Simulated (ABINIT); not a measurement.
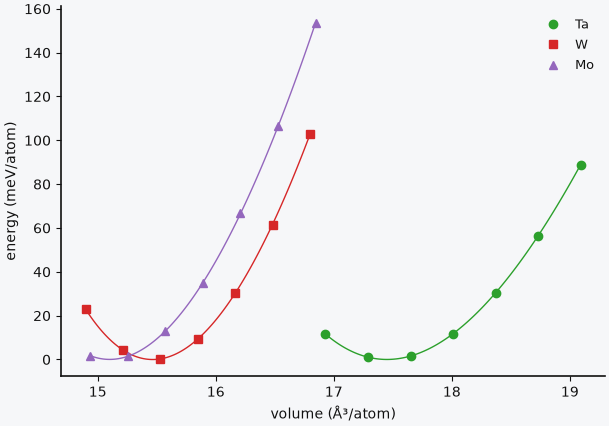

Energy against volume, with one curve for each element, for Mo, Ta and W (all in space group Im-3m (No. 229)).

Settings that differ: Ta: wave cutoff 517 eV, k mesh 11×11×11; W: wave cutoff 408 eV, k mesh 12×12×12; Mo: wave cutoff 408 eV, k mesh 12×12×12.

The fitted equilibrium volumes, smallest first, are Mo 15.101, W 15.465, Ta 17.450 Å³/atom. The fitted bulk moduli, smallest first, are Ta 224.0, Mo 298.2, W 330.7 GPa.

Method: plane-wave DFT, no spin polarisation; energies at scaled volumes of the given cell, shape and fractions fixed, counted from the fit's minimum, third-order Birch-Murnaghan fit (ABINIT 10.8.3). Level: AM05 with D4.

```tsv
setting	value
occupations	Fermi–Dirac
smearing width	0.05 eV
potentials	JTH PAW PBE v2.0
```

Caveats: pressures at fixed basis lie under the slope of the energies; the cutoff is too low for a sound stress, which is left out (W).

Timing: 3 timed runs behind this (AM05+D4 equation of state) took 79 to 96 s of wall time each, on one thread of various Arm Neoverse and Intel Xeon processors. The hosts were shared with other jobs.
